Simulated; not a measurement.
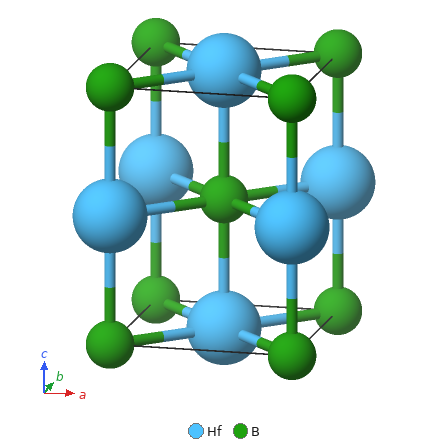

System: HfB, space group Fm-3m (No. 225). The picture shows the cell.

Starting cell:
```yaml
crystal:
  lattice:
    - [2.39395, 2.39395, 0.00000]
    - [-2.39395, 2.39395, 0.00000]
    - [0.00000, 0.00000, 4.78790]
  atoms:
    - { symbol: Hf, position: [0.50000, 0.50000, 0.00000] }
    - { symbol: Hf, position: [0.00000, 0.00000, 0.50000] }
    - { symbol: B, position: [0.00000, 0.00000, 0.00000] }
    - { symbol: B, position: [0.50000, 0.50000, 0.50000] }
```

One of the inputs:
```
crystal:
  lattice:
    - [2.3939477051, 2.3939477051, 0.0]
    - [-2.3939477051, 2.3939477051, 0.0]
    - [0.0, 0.0, 4.7878954102]
  atoms:
    - { symbol: Hf, position: [0.5, 0.5, 0.0] }
    - { symbol: Hf, position: [0.0, 0.0, 0.5] }
    - { symbol: B, position: [0.0, 0.0, 0.0] }
    - { symbol: B, position: [0.5, 0.5, 0.5] }
basis:
  ecutwfc: 420
kpoints:
  mp_grid: { grid: [16, 16, 12] }
hamiltonian:
  xc: pbesol
scf:
  occupations: { method: gaussian, width: 0.1 }
output:
  forces: true
  stress: true
  eigenvalues: true
```

Launched with:
```bash
dft run input.yaml --threads 1 --pin off --max-ram 2560MiB --backend cpu --events-out ev --progress --plain --runs-dir out
```

How it was computed, with an electronic-structure code: energy, stress and cell of a relaxed crystal along a series of strains, atoms and what the cell freedom names relaxed within the symmetry; plane waves with PAW datasets, Γ-centred k mesh; energies extrapolated to zero smearing. Level: PBEsol, no spin polarisation.

- wave cutoff: 420 eV
- k mesh: 16×16×12
- occupations: Gaussian
- smearing width: 0.1 eV
- strain kind: biaxial in the ab plane
- cell freedom: length and tilt of c free

Describe the result: the energy change, volume change and c/a against strain. The strain takes the values −4.5, −3.0, −1.5, 0.0, 1.5, 3.0, 4.5 %.

The energy rises on both sides of the starting structure, which is therefore the lowest of these points. The energy change is 93.31 meV/atom at strain −4.5 % and 70.02 meV/atom at 4.5 %; the lowest computed point is at strain 0.0 % (0.00 meV/atom). The volume change rises from −7.66 % at strain −4.5 % to 7.80 % at 4.5 %. The c/a falls from 1.4994 at strain −4.5 % to 1.3360 at 4.5 %. The solid is metallic at every point.

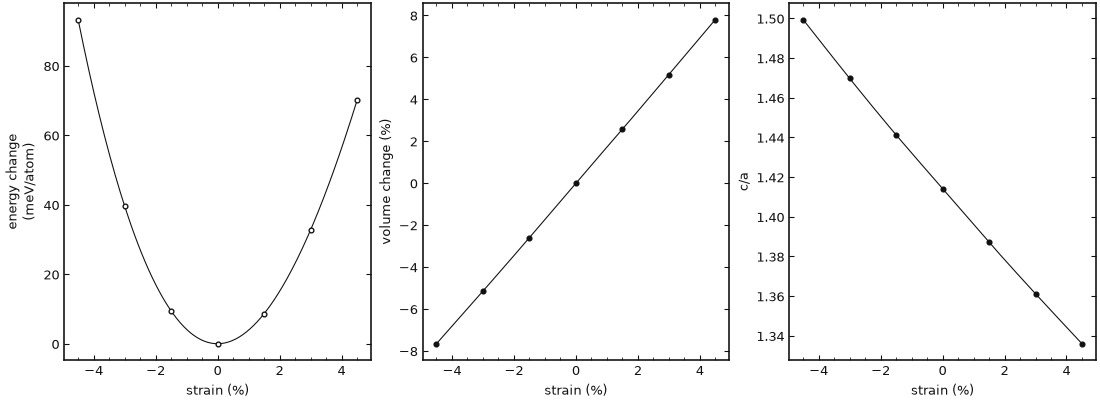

Wall times with 4 atoms in the input: PBEsol single point, 47 s on one thread of Arm Neoverse N1; PBEsol cell relaxation (6 runs), 2.2 to 2.9 min each on one thread of Arm Neoverse V2. Each time covers all that its run computed. The hosts were shared with other jobs. The program was a development build.
